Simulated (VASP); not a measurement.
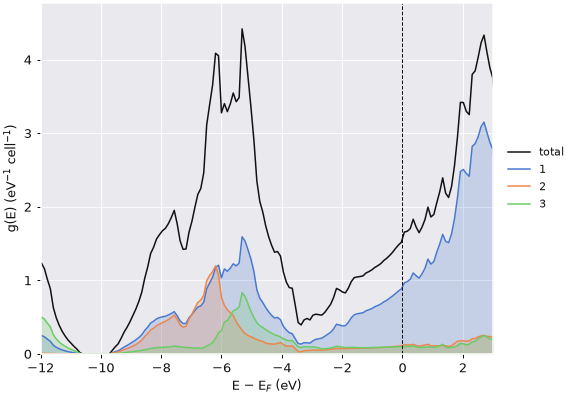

Density of states. Energies are counted from the Fermi level. The partial curves are projected inside the PAW spheres; the rest of the total lies in parts that aren't drawn and between the spheres.

Calculation on Ta2CN, space group P4/mmm, 4 atoms in the cell; a = 3.142 Å, c = 4.453 Å (tetragonal axes).

VASP 6.6.1; PBE, VASP PAW PBE potentials, release 64 (Ta_pv, C, N), no spin polarisation, no spin-orbit coupling, 14×14×10 k mesh in the self-consistent step, 520 eV cutoff, Gaussian smearing of 0.1 eV.

The numbered curves are projections. Which is which? The candidates: C, N, Ta.

1 is Ta; 2 is N; 3 is C.

What is the density of states at the Fermi level?

It is a metal. The density of states at the Fermi level is about 1.6 per eV and cell (mean within 0.25 eV), or 0.39 per atom.

The density of states was taken on a 21×21×15 mesh with the tetrahedron method. Spin-orbit coupling is left out, which matters for Ta. The cell comes from a database of computed structures, and whether it is the stable form of this composition wasn't checked. The cell was derived from a database entry in an earlier step, so it needn't be the measured one.

The VASP run behind this (4 atoms in its input) took 6.6 min of wall time on one MPI rank of AMD EPYC 9R14 (Zen 4). The command was `mpirun -np 1 vasp_std > vasp.out`. The host was shared with other jobs, which can slow a run.
